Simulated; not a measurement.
System: CsI.

The calculation's input:

```
crystal:
  lattice:
    - [0.0, 3.905081252, 3.905081252]
    - [3.905081252, 0.0, 3.905081252]
    - [3.905081252, 3.905081252, 0.0]
  atoms:
    - { symbol: Cs, position: [0.0, 0.0, 0.0], spin: 0.501, spin_axis: [0.289, 0.289, 0.289] }
    - { symbol: I, position: [0.5, 0.5, 0.5] }
hamiltonian:
  xc: lda
  pseudopotentials: { kind: paw }
magnetization:
  noncollinear: true
  spin_orbit: false
kpoints:
  mp_grid: { grid: [6, 6, 6] }
scf:
  occupations: { method: tetrahedron }
output:
  forces: true
  stress: true
  xc_energy_on_converged_density: [pbe, pbesol, rpbe, revpbe, blyp]
  write_density: true
  write_potential: true
  elf: true
  volumetric_format: npy
```

Run with:

```sh
dft run input.yaml --threads 2 --pin off --max-ram 5120MiB --backend cpu --events-out ev --progress --plain --runs-dir out
```

Below, planes, directions and counts refer to the conventional cell (a = 7.81 Å, b = 7.81 Å, c = 7.81 Å, α = 90.00°, β = 90.00°, γ = 90.00°).

Space group Fm-3m; a structure from a database of computed crystals, not necessarily the ambient phase; the program warned that a starting moment wasn't kept.

Level of theory: Kohn-Sham DFT of a periodic cell, LDA, built-in PAW.

### Predict the valence pseudo-density and electron localisation function between the atoms.

Cs–I (3.91 Å): ρ is about 0.06 e/Å³ halfway; the ELF peaks at about 0.75 in the valence shell of I, 1.3 Å from its nucleus, and drops to about 0.05 between the two atoms; a largely ionic contact.

### Metal or insulator at this level of theory?

It is gapped, with a Kohn–Sham gap of 3.5 eV on the k-point mesh, an upper bound to the gap of this method.

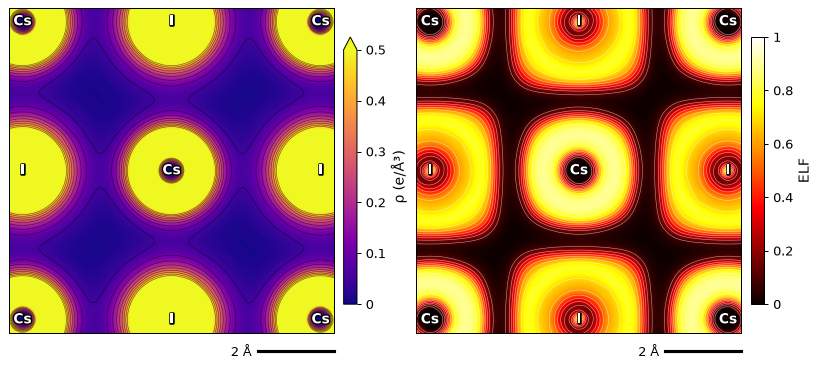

Computed valence pseudo-density and electron localisation function on the (010) plane of the conventional cell, in this order. 

Core electrons are frozen (PAW), and the valence fields are smoothed inside the atomic spheres.

The run behind this (2 atoms in its input) took 10 s of wall time on 2 threads of Arm Neoverse V2, with a peak memory of 0.54 GiB. The host was shared, and the program was a development build.
